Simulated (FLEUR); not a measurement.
System: hcp Co, space group P6_3/mmc (No. 194), 2 atoms in the cell.

Space group P6_3/mmc (No. 194). a = 2.472 Å, b = 2.472 Å, c = 4.021 Å, α = 90.00°, β = 90.00°, γ = 120.00°
```
atom  site  symmetry       x       y       z
  Co    2c      -6m2  0.6667  0.3333  0.7500
```

Method: AM05, all-electron, collinear spin, ferromagnetic start, no spin-orbit coupling, 12×12×7 k mesh, Fermi-Dirac smearing of 0.05 eV (FLEUR MaX-R8.1 (later development tree)).

Predict the main features of the band structure. The path is Γ–M–K–Γ–A–L–H–A|L–M|K–H.

A metal: 2 spin-up and 4 spin-down bands cross the Fermi level along this path. Bands cross the Fermi level on Γ–M, K–Γ, Γ–A, A–L, L–H, H–A, L–M and K–H, and not on M–K. At Γ the nearest levels lie 0.15 eV below and 1.09 eV above the Fermi level.

The run ends ferromagnetic, with 3.21 μB a cell. Bands are joined in order of energy, so crossings between the computed points show as kinks or gaps.

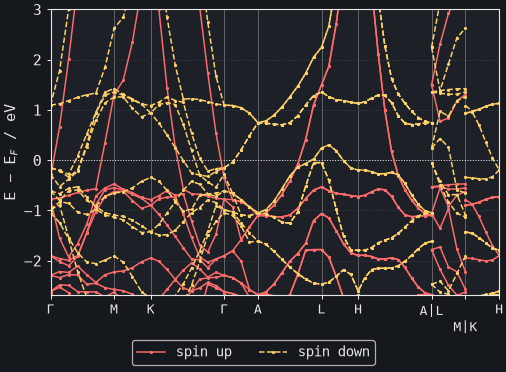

Band structure. Energies are counted from the Fermi level.

Time and hardware: the AM05 band structure behind this (2 atoms in its input) needed 1.9 min on one thread of Arm Neoverse N1. Command: `inpgen -f crystal.txt -profile fastHighL; fleur_MPI; fleur_MPI (bands)`. The host was shared with other jobs.
